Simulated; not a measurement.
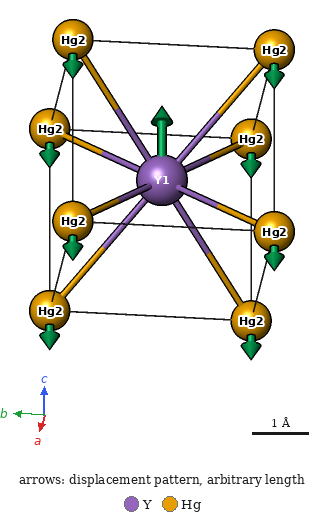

One vibrational mode of a crystal of YHg at the zone centre. The green arrows give the relative displacements of the atoms. The picture is a ball-and-stick view of the cell of the calculation, seen from a free direction.

Method: DFT LDA, scalar-relativistic, plane waves, PAW. Set-up: plane-wave cutoff 420 eV; k-point mesh 12 × 12 × 12; occupations fermi dirac; smearing width 0.15 eV; no spin polarisation.

The frequencies depend somewhat on the k-mesh and the smearing.

Q: What mode is this, and where does it lie in the spectrum?

A: This is the T₁u mode (triply degenerate; one member of the set is drawn) at 105 cm⁻¹, the only optical level, infrared-active by symmetry. The Y sublattice moves against the Hg sublattice, along c; the kinetic energy is shared as Y 69 %, Hg 31 %. In this calculation the crystal has no gap, so free carriers would screen its infrared response.

Time and hardware: a run of the LDA phonon calculation behind this took 53 s (wall time) on one thread of Arm Neoverse V2, with a peak memory of 0.74 GiB. The host was shared with other jobs. The program was a development build.
